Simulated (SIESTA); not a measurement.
# A series of single points on MoP

System: MoP (2 atoms in the cell).
Method: Kohn-Sham DFT of a periodic cell, PBE, PseudoDojo 0.4 standard, converted to PSML, no spin polarisation (SIESTA 5.4.2).

The 7 runs differ only in the geometry, by an even scaling of the cell at fixed fractional positions. The structure derives from an entry of the Crystallography Open Database.

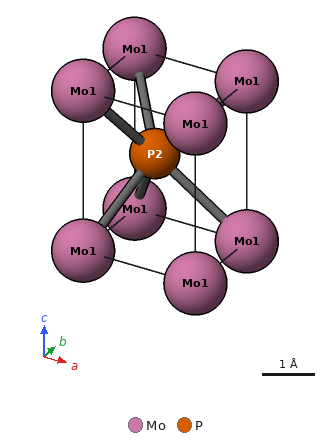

Figure 1. The structure of run 4 (ball-and-stick view of the cell of the calculation, seen slightly off an axis; atoms are numbered from 1 in the order of the input). An atom can appear more than once, as a periodic image.

### Input file of run 4
```
SystemName                      MoP
SystemLabel                     MoP
NumberOfSpecies                 2
NumberOfAtoms                   2
%block ChemicalSpeciesLabel
  1  42 Mo
  2  15 P
%endblock ChemicalSpeciesLabel
%include structure.fdf

%block kgrid.MonkhorstPack
   10   0   0  0.0
    0  10   0  0.0
    0   0   8  0.0
%endblock kgrid.MonkhorstPack
XC.Functional                   GGA
XC.Authors                      PBE
PAO.BasisSize                   DZP
PAO.EnergyShift                 0.003 Ry
Mesh.Cutoff                     800 Ry
OccupationFunction              FD
ElectronicTemperature           0.05 eV
MaxSCFIterations                120
SCF.MustConverge                false
SCF.Mixer.Method                Pulay
SCF.Mixer.Weight                0.25
SCF.Mixer.History               8
SCF.DM.Tolerance                5.0e-05
SCF.H.Tolerance                 1.0e-03 eV
WriteForces                     true
Charge.Mulliken                 end
%block PAO.Basis
  Mo 5
  n=4 0 2
    3.234 0.000
  n=5 0 2
    8.986 0.000
  n=4 1 2
    3.729 0.000
  n=5 1 1
    8.986
  n=4 2 2
    6.762 0.000
%endblock PAO.Basis
```

### File structure.fdf of run 4
```
LatticeConstant                 1.0 Ang
%block LatticeVectors
     3.2230000000     0.0000000000     0.0000000000
    -1.6115000000     2.7911998764     0.0000000000
     0.0000000000     0.0000000000     3.1910000000
%endblock LatticeVectors
AtomicCoordinatesFormat         Fractional
%block AtomicCoordinatesAndAtomicSpecies
     0.0000000000     0.0000000000     0.0000000000  1  Mo
     0.3333333333     0.6666666667     0.5000000000  2  P
%endblock AtomicCoordinatesAndAtomicSpecies
```

Command:
```bash
siesta MoP.fdf > MoP.out 2>&1
```

Run 3 differs from it as follows:
```diff
-     3.2230000000     0.0000000000     0.0000000000
-    -1.6115000000     2.7911998764     0.0000000000
-     0.0000000000     0.0000000000     3.1910000000
+     3.2013684757     0.0000000000     0.0000000000
+    -1.6006842379     2.7724664269     0.0000000000
+     0.0000000000     0.0000000000     3.1695832473
```

### Results, with one run withheld

| run | volume per atom (Å³) | free energy per atom, from the lowest run given (meV) | pressure (GPa) |
| --- | --- | --- | --- |
| 1 | 13.492 | 78.38 | 22.53 |
| 2 | 13.779 | 43.81 | 16.24 |
| 3 | 14.066 | ? | ? |
| 4 | 14.353 | 5.63 | 5.46 |
| 5 | 14.640 | 0.00 | 0.92 |
| 6 | 14.927 | 2.17 | −3.25 |
| 7 | 15.214 | 11.32 | −6.90 |

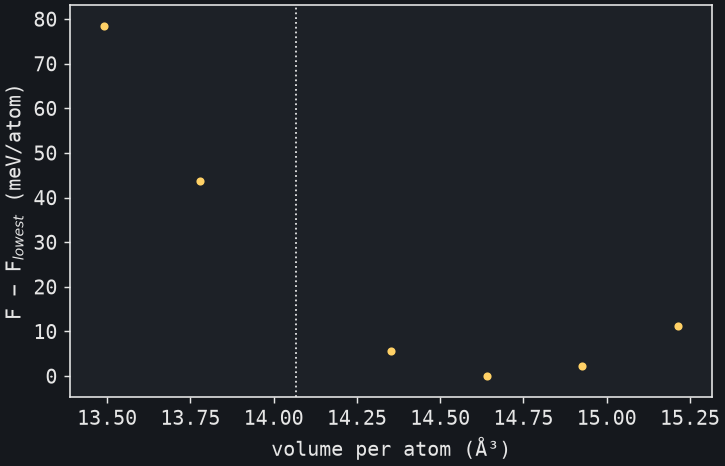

Figure 2. Free energy per atom of the runs given; the dotted line marks run 3.

Fit the runs given and predict run 3.

A cubic polynomial in V^(−2/3) (the Birch–Murnaghan form), fitted to the 6 runs given, misses them by at most 0.01 meV per atom. With x = V^(−2/3) − 0.16911 Å⁻², it reads F = 4.7646 + 4002.8 x + 8.153e+05 x² + 8.889e+05 x³ (meV per atom). At run 3 it gives 19.91 meV per atom, and the run itself gives 19.90. The slope of the fit gives a pressure −dF/dV of 10.56 GPa there, and the run prints 10.58 GPa. The fit has its minimum at 14.700 Å³ per atom, where V d²F/dV² gives 218 GPa. Cell shape and fractional positions are held, so this is the stiffness under even scaling; the relaxed bulk modulus wasn't computed.

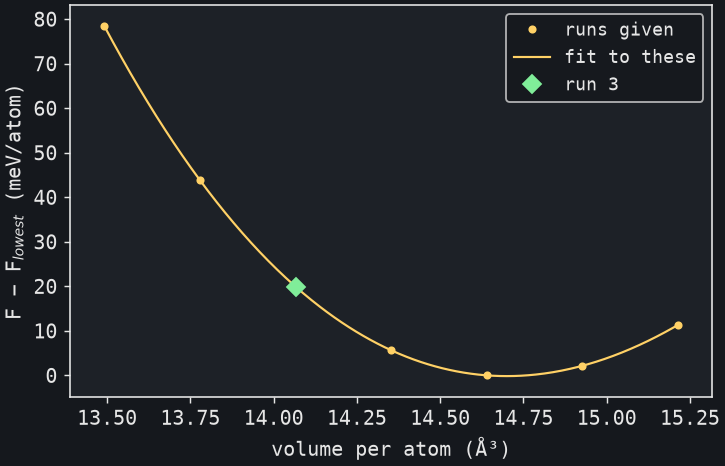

Figure 3. The fit and the withheld run.

### Some lines of the output (run 3)
```
[...]
outcell: Cell volume (Ang**3)        :     28.1322
stepf: Fermi-Dirac step function
siesta: Etot    =     -2098.402556
siesta: FreeEng =     -2098.407937
        iscf     Eharris(eV)        E_KS(eV)     FreeEng(eV)     dDmax    Ef(eV) dHmax(eV)
siesta: E_KS(eV) =            -2101.5932
siesta: E_KS - E_eggbox =     -2101.5932
siesta: Etot    =     -2101.593169
siesta: FreeEng =     -2101.597413
siesta:         Fermi =      -5.045330
siesta: Cell volume =         28.132228 Ang**3
    Orbital volume contribution        =           2.491069 eV
```

Notes: Points of doubt noted for this run: mulliken charges mean little with such far-reaching orbitals. With a small basis of atomic orbitals these values can differ much from converged plane-wave results.

Time and hardware: 7 timed runs behind this (PBE single point; inputs of 2 atoms) took 4.2 to 5.5 min of wall time each (median 4.6 min), on one thread of Intel Xeon at 2.5 GHz (Skylake/Cascade Lake). The hosts were shared with other jobs, which can slow a run.
